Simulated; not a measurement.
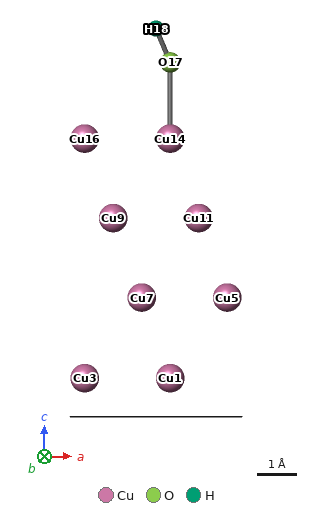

This is the input geometry for a constrained relaxation of a slab of composition Cu₁₆HO (cut from the Fm-3m phase). Style: ball-and-stick. Shown: the cell of the calculation, outlined in the plane, without the vacuum (origin shifted), along the b axis.

Case: OH put at a top Cu site. The slab is the (1 1 1) face of Cu with OH on it. 8 atoms are held fixed.

Method: DFT PBE, scalar-relativistic, plane waves, PAW.

The input:
```yaml
crystal:
  lattice:
    - [5.1332392119, 0.0, 0.0]
    - [-2.5666196059, 4.4455155612, 0.0]
    - [0.0, 0.0, 26.1669083984]
  atoms:
    - { symbol: Cu, position: [0.3333333333, 0.1666666667, 0.3248377634] }
    - { symbol: Cu, position: [0.3333333333, 0.6666666667, 0.3248377634] }
    - { symbol: Cu, position: [0.8333333333, 0.1666666667, 0.3248377634] }
    - { symbol: Cu, position: [0.8333333333, 0.6666666667, 0.3248377634] }
    - { symbol: Cu, position: [0.6666666667, 0.3333333333, 0.4049250287] }
    - { symbol: Cu, position: [0.6666666667, 0.8333333333, 0.4049250287] }
    - { symbol: Cu, position: [0.1666666667, 0.3333333333, 0.4049250287] }
    - { symbol: Cu, position: [0.1666666667, 0.8333333333, 0.4049250287] }
    - { symbol: Cu, position: [0.0, 0.5, 0.4838418547] }
    - { symbol: Cu, position: [0.0, 0.0, 0.4838418547] }
    - { symbol: Cu, position: [0.5, 0.5, 0.4838418547] }
    - { symbol: Cu, position: [0.5, 0.0, 0.4838418547] }
    - { symbol: Cu, position: [0.3333333333, 0.6666666667, 0.5628082533] }
    - { symbol: Cu, position: [0.3333333333, 0.1666666667, 0.5628082533] }
    - { symbol: Cu, position: [0.8333333333, 0.6666666667, 0.5628082533] }
    - { symbol: Cu, position: [0.8333333333, 0.1666666667, 0.5628082533] }
    - { symbol: O, position: [0.3333333333, 0.6666666667, 0.638476344] }
    - { symbol: H, position: [0.2502195243, 0.5952577279, 0.6721066066] }
basis:
  ecutwfc: 420
kpoints:
  mp_grid: { grid: [6, 6, 1] }
hamiltonian:
  xc: pbe
scf:
  occupations: { method: gaussian, width: 0.1 }
output:
  forces: true
  eigenvalues: true
  write_density: true
  write_potential: true
  elf: true
  volumetric_format: npy
relax:
  adjacent_minimum: "off"
  f_tol: 0.03
  max_steps: 70
  constraints: [{ sites: [0, 1, 2, 3, 4, 5, 6, 7] }]
efield:
  axis: 3
  dipole_correction: true
  ramp_width: 0.04
```

Run as
```bash
dft run input.yaml --threads 4 --pin off --max-ram 10240MiB --backend cpu --events-out ev --progress --plain --runs-dir out
```

Q: Predict the outcome.

A: The largest move is that of H18, 1.92 Å at 76° to the normal (−c side). Largest moves by element: H 1.92 Å, O 1.59 Å, Cu 0.10 Å. The cell doesn't change. Among the contacts that change: Cu15–O17 3.242 → 2.050 Å, Cu13–Cu15 2.567 → 2.642 Å, Cu13–Cu15 (another image) 2.567 → 2.492 Å, Cu13–O17 1.980 → 2.050 Å. New near contacts form, among them: Cu15–O17 (3.24 → 2.05 Å), Cu16–O17 (3.24 → 2.05 Å). Among the angles between lasting bonds that change: Cu13–O17–H18 155.6° → 132.1°. Over 18 accepted moves (21 points after the start) the energy falls by 0.827 eV per cell of the calculation. Largest force component left free by the constraints: 1.3 eV/Å at the start, 0.017 eV/Å at the end. The line search rejected the trial step at point 17 of the run, counted from 0. 2 steps only repeated the SCF at the same geometry. The forces were under the threshold at step 15 (counted from 0), but the run went on from there.

The end point in the same view:

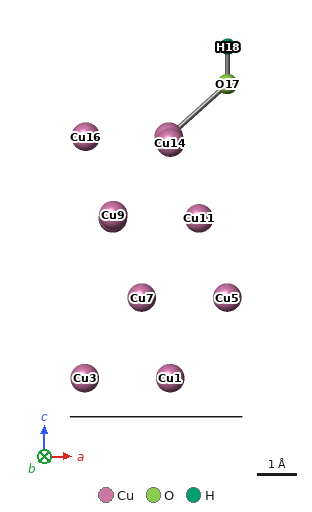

Limits of the set-up: the cell has an odd number of electrons but was run without spin polarisation; the periodic images lie only 5.1 Å apart, so the values are limited by the cell's size.

Cost: the PBE relaxation behind this (18 atoms in its input) took 34 min on 4 threads of Arm Neoverse V2, with a peak memory of 3.2 GiB. The host was shared, and the program was a development build.
